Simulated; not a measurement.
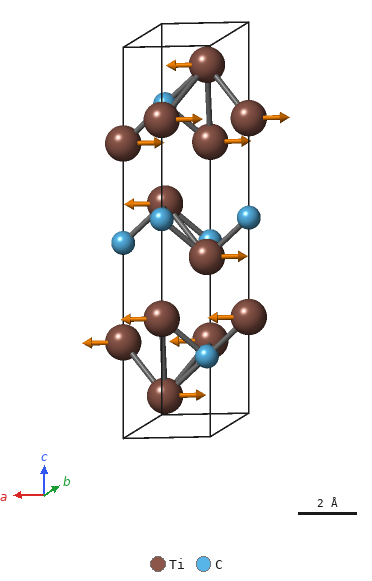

The lowest optical mode of a crystal of Ti2C, space group R-3m (No. 166), at the zone centre. Displacements are drawn as orange arrows; their common scale and sign are arbitrary. Style: ball-and-stick. Shown: the conventional cell (3 times the calculation's cell), from a free direction. Lengths and directions refer to the drawn axes.

The calculation used DFT PBEsol, scalar-relativistic, plane waves, PAW.

Input
```yaml
crystal:
  lattice:
    - [1.5266989114, 0.8814400274, 4.7828928204]
    - [-1.5266989114, 0.8814400274, 4.7828928204]
    - [0.0, -1.7628800549, 4.7828928204]
  atoms:
    - { symbol: Ti, position: [0.2457685062, 0.2457685062, 0.2457685062] }
    - { symbol: Ti, position: [0.7542314938, 0.7542314938, 0.7542314938] }
    - { symbol: C, position: [0.5, 0.5, 0.5] }
basis:
  ecutwfc: 420
kpoints:
  mp_grid: { grid: [18, 18, 18] }
hamiltonian:
  xc: pbesol
scf:
  occupations: { method: fermi_dirac, width: 0.15 }
output:
  eigenvalues: true
phonons:
  method: dfpt
  eigenvectors: true
```

Command:
```bash
dft run input.yaml --threads 1 --pin off --max-ram 3072MiB --backend cpu --events-out ev --progress --plain --runs-dir out
```

The frequencies depend somewhat on the k-mesh and the smearing.

**Is the structure stable against all modes at this point?**

Yes: this softest mode has a real frequency, and so have all others here. That speaks for this wave vector alone: the rest of the zone isn't judged here. This is the E_g mode (doubly degenerate; one member of the set is drawn) at 270 cm⁻¹, the lowest optical level, Raman-active by symmetry. The C atoms stay at rest; atoms of one kind move against one another, with no net shift of their sublattice.

Limits of the set-up: without a dispersion correction the spacing of layers or molecules that only dispersion holds together is unreliable.
